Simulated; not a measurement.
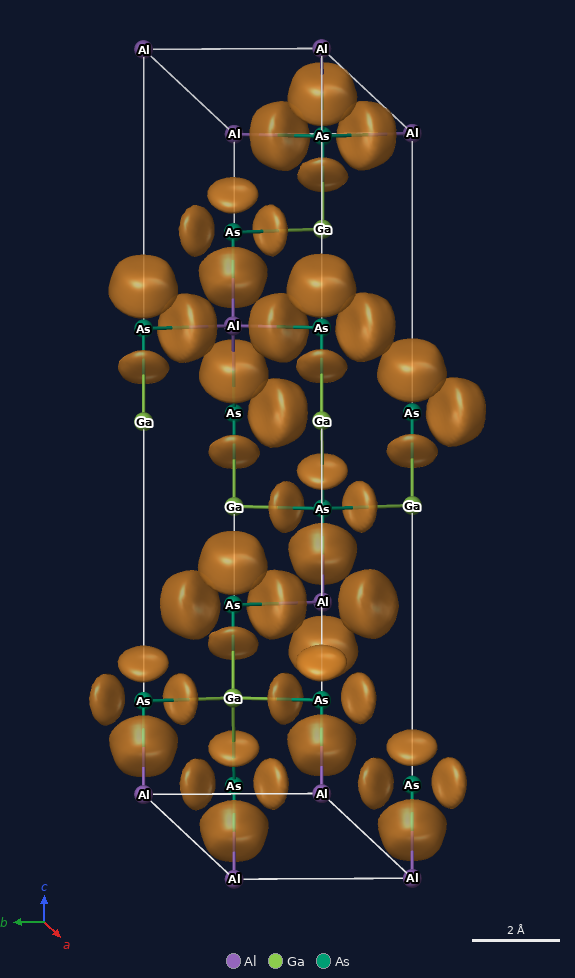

Figure 1: AlGaAs₂. Isosurface of the electron localisation function at 0.7 (orange), seen at an oblique angle. Core shells and regions of very low density are left out. Sticks mark near contacts.

Space group R3m; a cell that goes back to a database of computed crystals (as listed there, or changed since), not necessarily the ambient phase; computed pressure about −7 GPa in this cell.

The calculation used DFT LDA, scalar-relativistic, plane waves, PAW.

> What do the ELF domains correspond to?

The surface consists of twelve regions between bonded Al–As atoms (shared pairs) and twelve regions between bonded As–Ga atoms (shared pairs), counted in one cell of 12 atoms. Regions shared between cells count once.

Values along some short contacts:
Al–As (2.52 Å): the ELF peaks at about 0.90 between the atoms, as expected for a covalent bond. Ga–As (2.52 Å): the ELF peaks at about 0.75 between the atoms (a shared electron pair).

Timing: the LDA single point behind this (4 atoms in its input) took 14 s of wall time on one thread of Intel Xeon 6975P-C (Granite Rapids), with a peak memory of 0.49 GiB. The host was shared with other jobs. The program was a development build.
